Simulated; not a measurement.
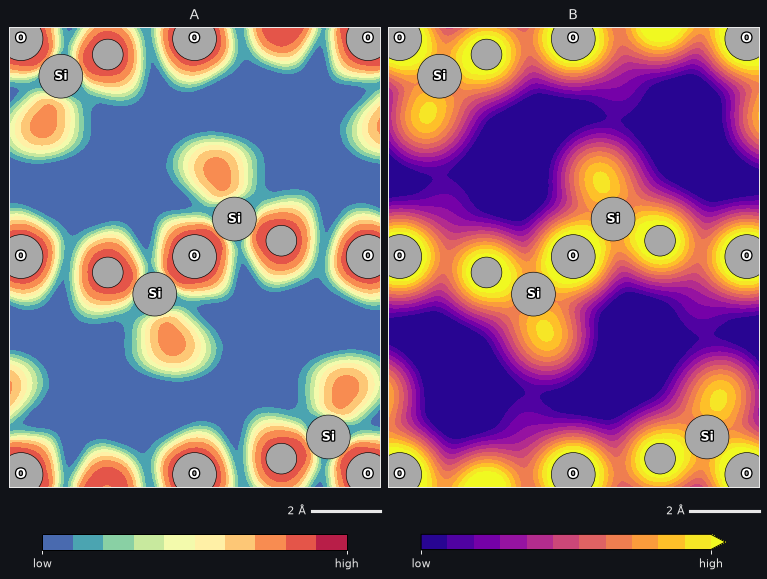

SiO₂: 2 fields on the (101) plane of the conventional cell, with unlabelled colour scales. Grey discs cover the atomic cores.

Space group Cmce; a cell that goes back to a database of computed crystals (as listed there, or changed since), not necessarily the ambient phase.

Computed with DFT LDA, scalar-relativistic, plane waves, PAW.

Match the panels to the quantities (electron localisation function and valence pseudo-density).

Answer. Panel A: electron localisation function. Panel B: valence pseudo-density. From the grid: Si–O (1.60 Å): ρ is about 1.3 e/Å³ halfway; the ELF peaks at about 0.85 between the atoms; a polar covalent bond.

The LDA cell relaxation behind this took 5.1 min of wall time on 4 threads of Intel Xeon at 2.5 GHz (Skylake/Cascade Lake). Shared host; development build.
